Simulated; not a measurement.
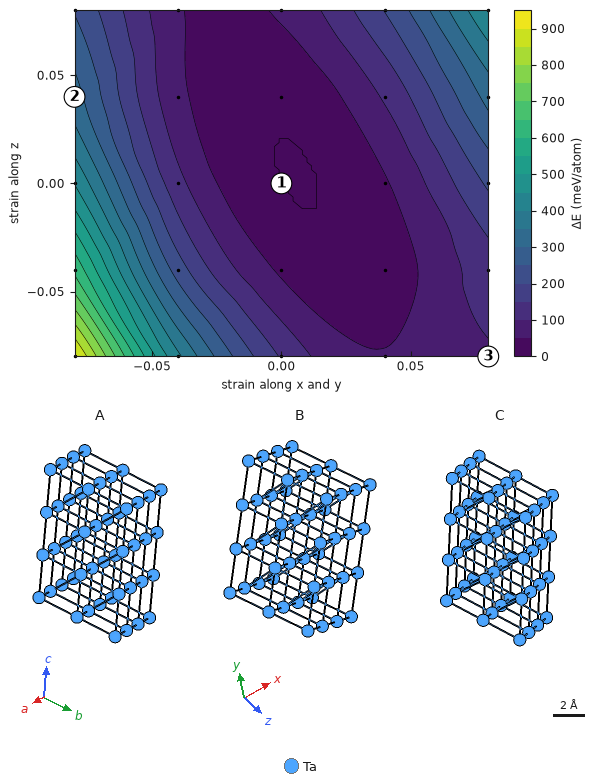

A scan of crystalline Ta (Im-3m): the cell is strained equally along x and y and separately along z, with the atoms kept at their fractional coordinates. x, y and z are the Cartesian axes of the input. The map is interpolated between the computed points (dots). The frames are shuffled; each belongs to one numbered point. A ball-and-stick model of the cell of the calculation, repeated 3 × 2 × 3 with one cell outlined, seen slightly off an axis.

Theory: DFT PBE, scalar-relativistic, plane waves, PAW. Set-up: plane-wave cutoff 420 eV; k-point mesh 20 × 20 × 20; occupations gaussian; smearing width 0.15 eV; no spin polarisation. Energies (free energies at the smearing named) are counted from the cell as listed in its source, which wasn't relaxed.

Which frame belongs to which numbered point?

Answer. Point 1 is frame A, at (0.000, 0.000) and 0 meV/atom; 2 is frame C, at (−0.080, 0.040) and 321 meV/atom; 3 is frame B, at (0.080, −0.080) and 92 meV/atom. In pairs of (strain along x and y; strain along z): the lowest computed point lies at (0.000, 0.000) (0 meV/atom), the highest at (−0.080, −0.080) (911 meV/atom). The valley is tilted: raising the in-plane strain is made harder by raising the strain along z. Over the ranges scanned the energy rises more along the first axis, the in-plane strain. The pressure runs from −27.7 GPa at (0.080, 0.080) to 84.1 GPa at (−0.080, −0.080).

Timing: 25 of the runs behind this (PBE single point) took 1.7 to 7.7 s of wall time each (median 4.6 s), on one thread of Arm Neoverse V2 or Intel Xeon Platinum 8488C (Sapphire Rapids). Launch command: `dft run input.yaml --threads 1 --pin off --max-ram 2560MiB --backend cpu --events-out ev --progress --plain --runs-dir out`. The hosts were shared, and the program was a development build.
